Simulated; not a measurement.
System: AlGaN2, space group P3m1, 4 atoms in the cell, relaxed with r2SCAN; unstrained, a = 3.143 Å, c = 5.093 Å (hexagonal axes). The cell is sheared in the xy plane (engineering strain), and the atoms are relaxed again with r2SCAN. Points keep the names of the unstrained cell; those that the strain makes unlike carry their reduced coordinates. PBE, built-in PAW set, no spin polarisation, no spin-orbit coupling, 12×12×6 k mesh, 420 eV cutoff, Fermi-Dirac smearing of 0.02 eV.

At 0 % the lowest conduction levels at the points plotted lie 2.90 eV (Γ), 4.55 eV (L (½ 0 ½)), 4.55 eV (L (0 ½ ½)) and 4.55 eV (L (½ ½ ½)) above the valence top at Γ.

**How does each level move from −5.14 % to +0.88 %?**

Γ goes from 2.70 through a maximum of 2.90 eV near 0 % to 2.87 eV, L (½ 0 ½) goes from 4.29 through a maximum of 4.55 eV near 0 % to 4.53 eV, L (0 ½ ½) goes from 4.37 through a maximum of 4.55 eV near 0 % to 4.52 eV and L (½ ½ ½) goes from 4.43 through a maximum of 4.55 eV near 0 % to 4.51 eV. Unstrained, the L points are equivalent. At −5.14 % the lowest conduction level is 4.29 eV at L (½ 0 ½), 4.37 eV at L (0 ½ ½) and 4.43 eV at L (½ ½ ½) above the valence top, a splitting of 0.15 eV, or 29 meV for each 1 % of strain on average. The lowest is the one at Γ, over the whole range, so among these points the gap stays direct.

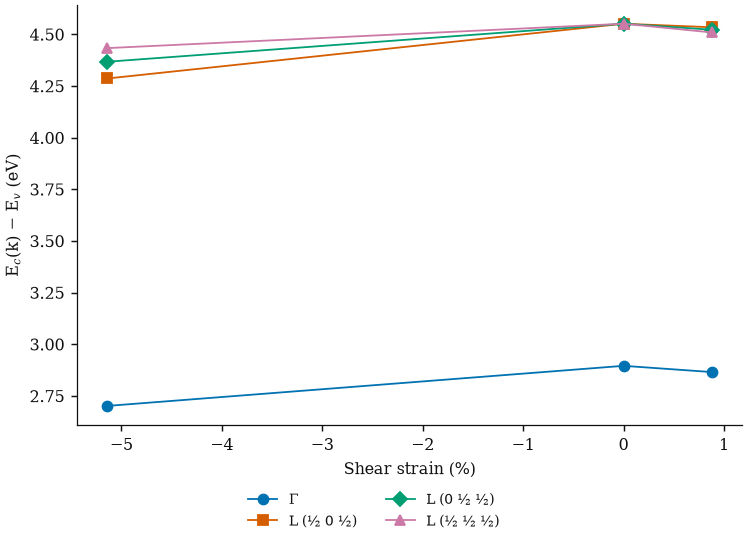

Lowest conduction level at each named k point, counted from the valence-band top at Γ.

| strain | Γ (eV) | L (½ 0 ½) (eV) | L (0 ½ ½) (eV) | L (½ ½ ½) (eV) |
| --- | --- | --- | --- | --- |
| −5.14 % | 2.70 | 4.29 | 4.37 | 4.43 |
| 0 % | 2.90 | 4.55 | 4.55 | 4.55 |
| +0.88 % | 2.87 | 4.53 | 4.52 | 4.51 |

The strain splits the twofold valence top at Γ, and levels count from its highest part. LDA, GGA and most meta-GGA functionals understate gaps. The cell comes from a database of computed structures, and whether it is the stable form of this composition wasn't checked.

Timing: 3 timed runs behind this (PBE single point; inputs of 4 atoms) needed 3.3 to 16 s of wall time each, on 4 threads of Arm Neoverse N1 or Intel Xeon at 2.7 GHz. Launch command of the longest: `dft run input.yaml --threads 4 --pin off --max-ram 3686MiB --backend cpu --events-out ev --progress --plain --runs-dir out`. The hosts were shared, and the program was a development build.
